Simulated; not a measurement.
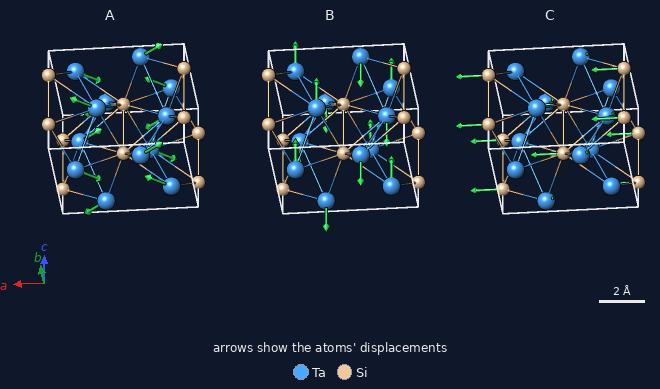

Modes of crystalline Ta₂Si, space group I4/mcm (No. 140), at the zone centre (one member of each degenerate set). The green arrows give the relative displacements of the atoms. A ball-and-stick model of the conventional cell (2 times the calculation's cell), seen from a free direction. Lengths and directions refer to the drawn axes.

Theory: DFT PBEsol, scalar-relativistic, plane waves, PAW.

Question: Give the symmetry species and the selection rules of each.

Answer: A is B₁g, Raman-active by symmetry (163 cm⁻¹). B is B₁u, silent by symmetry (neither infrared- nor Raman-active) (159 cm⁻¹). C is E_u, infrared-active by symmetry (422 cm⁻¹). The crystal has a centre of inversion, so no mode is both. In a metal the free carriers screen the infrared response.

Time and hardware: the PBEsol phonon run behind this took 1.8 min (wall time) on 2 threads of AMD EPYC 9R45 (Zen 5), with a peak memory of 1.5 GiB. The host was shared, so the time is rough. The program was a development build.
